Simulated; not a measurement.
# Geometry relaxation, with input and output: Ti6Al2C3 (part 3 of 3)

Ti6Al2C3 (slab, 11 atoms in the cell); DFT PBEsol, scalar-relativistic, plane waves, PAW, no spin polarisation; cutoff 420 eV, 7×7×1 k-mesh, Gaussian smearing of 0.1 eV. The structure derives from a Materials Project entry. The input holds or restrains some coordinates. It belongs to a series of runs on one base structure; here: C put at a top Ti site.

Geometry of the input (Å; fractional positions):
```
4.1408  0.0000  0.0000
0.0000  4.1408  0.0000
0.0000  0.0000  25.2113
Ti 0.5000  0.0000  0.3372
Ti 0.0000  0.5000  0.3372
C  0.5000  0.5000  0.3372
Ti 0.5000  0.5000  0.4193
Al 0.0000  0.0000  0.4193
Ti 0.5000  0.0000  0.5005
Ti 0.0000  0.5000  0.5005
C  0.5000  0.5000  0.5012
Ti 0.5000  0.5000  0.5816
Al 0.0000  0.0000  0.5767
C  0.5000  0.5000  0.6752
```

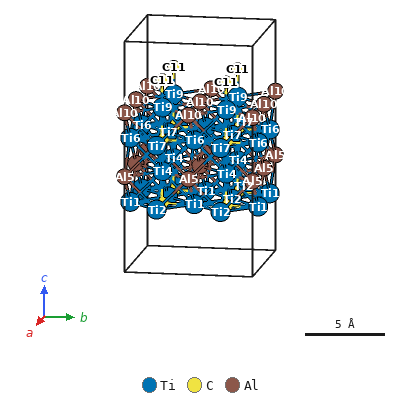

**Figure 1.** The geometry at step 5 of the log (ball-and-stick view of the 2 × 2 repeat of the cell, with the vacuum cut short, seen slightly off an axis; atoms are numbered from 1 in the order of the input).

**Output, continued**
```
  k-point 2: bands = ["-55.9067", "-55.8518", "-55.7958", "-55.4801", "-55.4291", "-54.7488", "-32.4598", "-32.3954", "-32.3472", "-32.3403", "-32.2145", "-32.1970", "-32.1866", "-32.0938", "-32.0902", "-31.9593", "-31.9534", "-31.8784", "-31.8415", "-31.7600", "-31.7600", "-31.2439", "-31.2406", "-31.1022", "-10.0556", "-9.4115", "-6.9713", "-5.2465", "-4.1970", "-3.0046", "-2.7915", "-2.1768", "-1.8453", "-1.5623", "-1.2975", "-1.2748", "-1.1488", "-0.5724", "-0.5484", "-0.3667", "-0.0416", "-0.0296", "0.3234", "0.4623", "0.7733", "0.9707", "1.1132", "1.1315", "1.4958", "1.5942", "1.9578", "2.2769", "2.3133", "2.5495", "2.5509", "2.8836"]
  k-point 9: bands = ["-55.8786", "-55.8741", "-55.7992", "-55.4567", "-55.4526", "-54.7492", "-32.5578", "-32.4225", "-32.4168", "-32.3704", "-32.2635", "-32.1879", "-32.1869", "-32.0541", "-32.0262", "-32.0049", "-31.9847", "-31.8611", "-31.8591", "-31.6944", "-31.6303", "-31.2450", "-31.2444", "-31.0952", "-8.8942", "-8.1713", "-6.7257", "-4.3530", "-4.0646", "-4.0014", "-3.7433", "-3.6284", "-3.3986", "-3.2220", "-2.3165", "-1.2147", "-1.1113", "-0.6805", "-0.5295", "-0.5103", "0.3039", "0.4006", "0.8548", "0.9150", "1.0780", "1.1791", "1.2596", "1.4237", "1.4544", "1.5263", "1.5485", "1.6981", "1.7751", "2.5508", "2.7186", "2.7430"]
--- Relaxed structure (9 steps of the walk, 9 accepted, 0 SCFs on fresh bases) ---
  F+E_penalty+E_count = -16628.89292117 eV   max|allowed force component| = 2.165e-2 eV/Å
  atoms:
    - { symbol: Ti, position: [0.5, 0.0, 0.33715103900000004] }
    - { symbol: Ti, position: [0.0, 0.5, 0.33715103900000004] }
    - { symbol: C, position: [0.5, 0.5, 0.33715103900000004] }
    - { symbol: Ti, position: [0.5, 0.5, 0.41927379430000006] }
    - { symbol: Al, position: [0.0, 0.0, 0.41927379430000006] }
    - { symbol: Ti, position: [0.5, 0.0, 0.5026032455265077] }
    - { symbol: Ti, position: [1.7078135033056708e-35, 0.5, 0.5026032455265077] }
    - { symbol: C, position: [0.5, 0.5, 0.5003044308651742] }
    - { symbol: Ti, position: [0.5, 0.5, 0.5841540950548423] }
    - { symbol: Al, position: [5.813833202742709e-36, 0.0, 0.5842760472240374] }
    - { symbol: C, position: [0.5, 0.5, 0.6557168766337926] }
```

**Trajectory as extended XYZ (Å, eV, eV/Å), 9 frames, from step=1 to step=9**
```
11
Lattice="4.1408 0.0000 0.0000 0.0000 4.1408 0.0000 0.0000 0.0000 25.2113" Properties=species:S:1:pos:R:3:forces:R:3 step=1 energy=-16627.87222
Ti    2.0704    0.0000    8.5000    0.0000   0.0000   0.8328
Ti    0.0000    2.0704    8.5000    0.0000   0.0000   0.8328
C     2.0704    2.0704    8.5000    0.0000   0.0000  -1.6925
Ti    2.0704    2.0704   10.5704    0.0000   0.0000   0.3301
Al    0.0000    0.0000   10.5704    0.0000   0.0000  -0.3522
Ti    2.0704    0.0000   12.6173    0.0000   0.0000  -0.0830
Ti    0.0000    2.0704   12.6173    0.0000   0.0000  -0.0830
C     2.0704    2.0704   12.6368    0.0000   0.0000  -0.4991
Ti    2.0704    2.0704   14.6617    0.0000   0.0000   2.8790
Al    0.0000    0.0000   14.5395    0.0000   0.0000   0.3223
C     2.0704    2.0704   17.0217    0.0000   0.0000  -2.4849
11
Lattice="4.1408 0.0000 0.0000 0.0000 4.1408 0.0000 0.0000 0.0000 25.2113" Properties=species:S:1:pos:R:3:forces:R:3 step=2 energy=-16628.51538
Ti    2.0704    0.0000    8.5000    0.0000   0.0000   0.8524
Ti    0.0000    2.0704    8.5000    0.0000   0.0000   0.8524
C     2.0704    2.0704    8.5000    0.0000   0.0000  -1.6626
Ti    2.0704    2.0704   10.5704    0.0000   0.0000   0.4522
Al    0.0000    0.0000   10.5704    0.0000   0.0000  -0.3287
Ti    2.0704    0.0000   12.6244    0.0000   0.0000   0.1488
Ti    0.0000    2.0704   12.6244    0.0000   0.0000   0.1488
C     2.0704    2.0704   12.6580    0.0000   0.0000  -0.5096
Ti    2.0704    2.0704   14.7407    0.0000   0.0000   1.6641
Al    0.0000    0.0000   14.5784    0.0000   0.0000   0.3225
C     2.0704    2.0704   16.8231    0.0000   0.0000  -1.9366
11
Lattice="4.1408 0.0000 0.0000 0.0000 4.1408 0.0000 0.0000 0.0000 25.2113" Properties=species:S:1:pos:R:3:forces:R:3 step=3 energy=-16628.83702
Ti    2.0704    0.0000    8.5000    0.0000   0.0000   0.8660
Ti    0.0000    2.0704    8.5000    0.0000   0.0000   0.8660
C     2.0704    2.0704    8.5000    0.0000   0.0000  -1.6388
Ti    2.0704    2.0704   10.5704    0.0000   0.0000   0.3639
Al    0.0000    0.0000   10.5704    0.0000   0.0000  -0.2925
Ti    2.0704    0.0000   12.6492    0.0000   0.0000   0.2443
Ti    0.0000    2.0704   12.6492    0.0000   0.0000   0.2443
C     2.0704    2.0704   12.6476    0.0000   0.0000  -0.2031
Ti    2.0704    2.0704   14.7926    0.0000   0.0000  -0.3138
Al    0.0000    0.0000   14.6331    0.0000   0.0000   0.2827
C     2.0704    2.0704   16.6282    0.0000   0.0000  -0.4198
11
Lattice="4.1408 0.0000 0.0000 0.0000 4.1408 0.0000 0.0000 0.0000 25.2113" Properties=species:S:1:pos:R:3:forces:R:3 step=4 energy=-16628.84195
Ti    2.0704    0.0000    8.5000    0.0000   0.0000   0.8871
Ti    0.0000    2.0704    8.5000    0.0000   0.0000   0.8871
C     2.0704    2.0704    8.5000    0.0000   0.0000  -1.6431
Ti    2.0704    2.0704   10.5704    0.0000   0.0000   0.1602
Al    0.0000    0.0000   10.5704    0.0000   0.0000  -0.2447
Ti    2.0704    0.0000   12.6813    0.0000   0.0000  -0.3265
Ti    0.0000    2.0704   12.6813    0.0000   0.0000  -0.3265
C     2.0704    2.0704   12.6139    0.0000   0.0000  -0.5047
Ti    2.0704    2.0704   14.6530    0.0000   0.0000   0.7475
Al    0.0000    0.0000   14.7446    0.0000   0.0000  -0.0704
C     2.0704    2.0704   16.4336    0.0000   0.0000   0.4336
11
Lattice="4.1408 0.0000 0.0000 0.0000 4.1408 0.0000 0.0000 0.0000 25.2113" Properties=species:S:1:pos:R:3:forces:R:3 step=5 energy=-16628.89248
Ti    2.0704    0.0000    8.5000    0.0000   0.0000   0.8757
Ti    0.0000    2.0704    8.5000    0.0000   0.0000   0.8757
C     2.0704    2.0704    8.5000    0.0000   0.0000  -1.6387
Ti    2.0704    2.0704   10.5704    0.0000   0.0000   0.1158
Al    0.0000    0.0000   10.5704    0.0000   0.0000  -0.2818
Ti    2.0704    0.0000   12.6624    0.0000   0.0000   0.0349
Ti    0.0000    2.0704   12.6624    0.0000   0.0000   0.0349
C     2.0704    2.0704   12.6148    0.0000   0.0000  -0.0336
Ti    2.0704    2.0704   14.7211    0.0000   0.0000   0.0140
Al    0.0000    0.0000   14.7285    0.0000   0.0000  -0.0085
C     2.0704    2.0704   16.5246    0.0000   0.0000   0.0105
11
Lattice="4.1408 0.0000 0.0000 0.0000 4.1408 0.0000 0.0000 0.0000 25.2113" Properties=species:S:1:pos:R:3:forces:R:3 step=6 energy=-16628.89249
Ti    2.0704    0.0000    8.5000    0.0000   0.0000   0.8755
Ti    0.0000    2.0704    8.5000    0.0000   0.0000   0.8755
C     2.0704    2.0704    8.5000    0.0000   0.0000  -1.6384
Ti    2.0704    2.0704   10.5704    0.0000   0.0000   0.1156
Al    0.0000    0.0000   10.5704    0.0000   0.0000  -0.2816
Ti    2.0704    0.0000   12.6624    0.0000   0.0000   0.0351
Ti    0.0000    2.0704   12.6624    0.0000   0.0000   0.0351
C     2.0704    2.0704   12.6148    0.0000   0.0000  -0.0335
Ti    2.0704    2.0704   14.7211    0.0000   0.0000   0.0151
Al    0.0000    0.0000   14.7285    0.0000   0.0000  -0.0085
C     2.0704    2.0704   16.5246    0.0000   0.0000   0.0103
11
Lattice="4.1408 0.0000 0.0000 0.0000 4.1408 0.0000 0.0000 0.0000 25.2113" Properties=species:S:1:pos:R:3:forces:R:3 step=7 energy=-16628.89283
Ti    2.0704    0.0000    8.5000    0.0000   0.0000   0.8749
Ti    0.0000    2.0704    8.5000    0.0000   0.0000   0.8749
C     2.0704    2.0704    8.5000    0.0000   0.0000  -1.6374
Ti    2.0704    2.0704   10.5704    0.0000   0.0000   0.1572
Al    0.0000    0.0000   10.5704    0.0000   0.0000  -0.2658
Ti    2.0704    0.0000   12.6694    0.0000   0.0000   0.0167
Ti    0.0000    2.0704   12.6694    0.0000   0.0000   0.0167
C     2.0704    2.0704   12.6175    0.0000   0.0000  -0.0417
Ti    2.0704    2.0704   14.7276    0.0000   0.0000  -0.0015
Al    0.0000    0.0000   14.7320    0.0000   0.0000  -0.0026
C     2.0704    2.0704   16.5312    0.0000   0.0000   0.0083
11
Lattice="4.1408 0.0000 0.0000 0.0000 4.1408 0.0000 0.0000 0.0000 25.2113" Properties=species:S:1:pos:R:3:forces:R:3 step=8 energy=-16628.89292
Ti    2.0704    0.0000    8.5000    0.0000   0.0000   0.8732
Ti    0.0000    2.0704    8.5000    0.0000   0.0000   0.8732
C     2.0704    2.0704    8.5000    0.0000   0.0000  -1.6367
Ti    2.0704    2.0704   10.5704    0.0000   0.0000   0.1256
Al    0.0000    0.0000   10.5704    0.0000   0.0000  -0.2660
Ti    2.0704    0.0000   12.6713    0.0000   0.0000   0.0051
Ti    0.0000    2.0704   12.6713    0.0000   0.0000   0.0051
C     2.0704    2.0704   12.6133    0.0000   0.0000   0.0213
Ti    2.0704    2.0704   14.7273    0.0000   0.0000  -0.0070
Al    0.0000    0.0000   14.7303    0.0000   0.0000   0.0020
C     2.0704    2.0704   16.5314    0.0000   0.0000   0.0046
11
Lattice="4.1408 0.0000 0.0000 0.0000 4.1408 0.0000 0.0000 0.0000 25.2113" Properties=species:S:1:pos:R:3:forces:R:3 step=9 energy=-16628.89292
Ti    2.0704    0.0000    8.5000    0.0000   0.0000   0.8733
Ti    0.0000    2.0704    8.5000    0.0000   0.0000   0.8733
C     2.0704    2.0704    8.5000    0.0000   0.0000  -1.6368
Ti    2.0704    2.0704   10.5704    0.0000   0.0000   0.1256
Al    0.0000    0.0000   10.5704    0.0000   0.0000  -0.2660
Ti    2.0704    0.0000   12.6713    0.0000   0.0000   0.0052
Ti    0.0000    2.0704   12.6713    0.0000   0.0000   0.0052
C     2.0704    2.0704   12.6133    0.0000   0.0000   0.0216
Ti    2.0704    2.0704   14.7273    0.0000   0.0000  -0.0072
Al    0.0000    0.0000   14.7303    0.0000   0.0000   0.0020
C     2.0704    2.0704   16.5314    0.0000   0.0000   0.0038
```

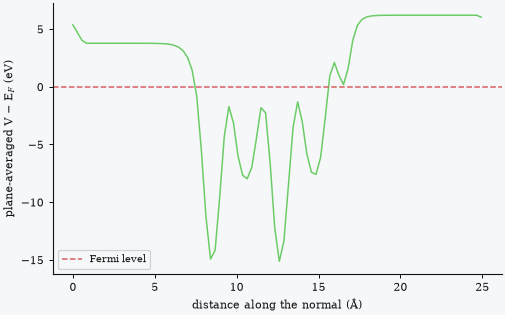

**Figure 2.** Plane average of the electrostatic potential energy of an electron across the cell, from the Fermi level. The vacuum level lies 6.20 eV above the Fermi level on the upper side and 3.77 eV on the lower.

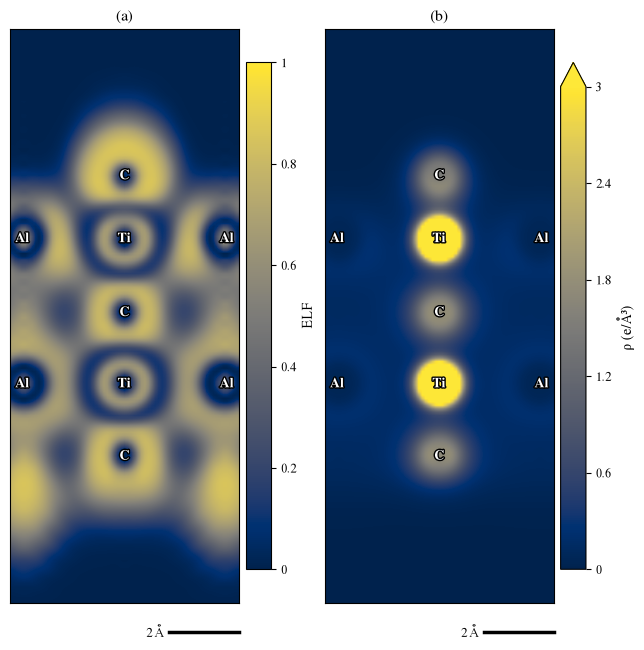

**Figure 3.** (a) electron localisation function; (b) valence charge density (pseudo) on the (110) plane of the calculation cell, a cut from vacuum to vacuum. Ti–C (1.80 Å): the density is about 1.1 e/Å³ at the midpoint; the ELF is about 0.30 at the midpoint. Ti–Al (2.93 Å): ρ is about 0.19 e/Å³ halfway; the ELF is about 0.40 at the midpoint; no localised pair between them. Ti–C (2.04 Å): ρ at the midpoint is about 0.61 e/Å³; the ELF is about 0.20 at the midpoint (no shared pair; the contact is polar). The density dies away to nearly zero in the vacuum. The strong features right at Ti lie inside the PAW spheres (semicore, d or f shells) and say nothing about bonding. The fields are those of the smooth PAW valence density.

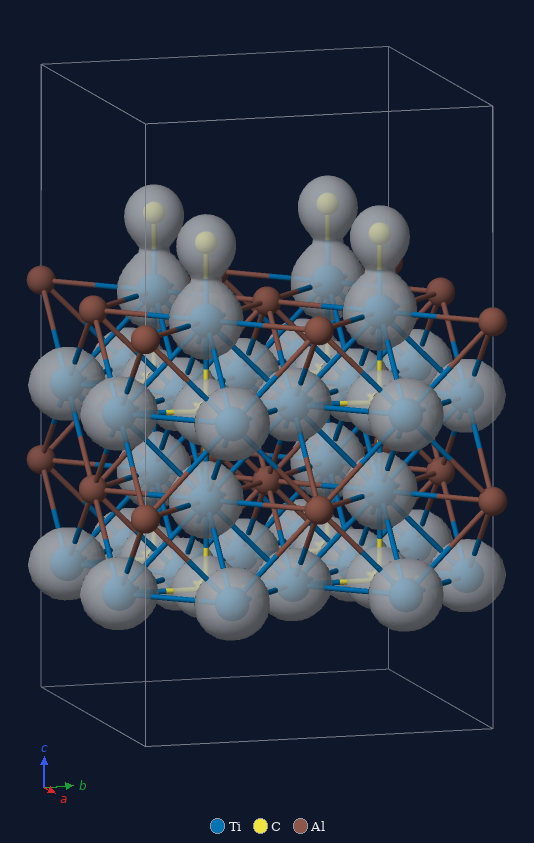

**Figure 4.** Isosurface of the valence pseudo-density at 0.8 e/Å³ (grey), seen slightly off an axis. Sticks mark near contacts. At this value the density breaks into separate islands; it holds about 65 % of the electrons treated as valence (semicore included). It is pinched off along the Ti–Ti (2.92 Å), Ti–Al (2.92 Å) and Ti–C (2.04 Å) contacts. On the grid the lowest density along these lines, outside the cores, is 1 e/Å³ (Ti–C, 1.80 Å), 0.21 e/Å³ (Ti–Ti, 2.92 Å), 0.19 e/Å³ (Ti–Al, 2.92 Å) and 0.61 e/Å³ (Ti–C, 2.04 Å).

**Results in brief**

```tsv
quantity	value
outcome	converged under the restraints of the input
electrons treated	90
free energy	−16628.8929 eV
work function, top face	6.20 eV
work function, bottom face	3.77 eV
Fermi energy	0.947 eV
gap on the k-point mesh	none (metallic)
final volume	432.29 Å³
work function (upper face)	6.20 eV
largest force (length of the vector) at the end, held atoms and coordinates included	1.637 eV/Å
wall time	4.7 min
peak memory	0.63 GiB
```

**Notes**

The electronic state found may not be the lowest one. Notes on the run: the exchange-correlation potential is rough where the density is thin.
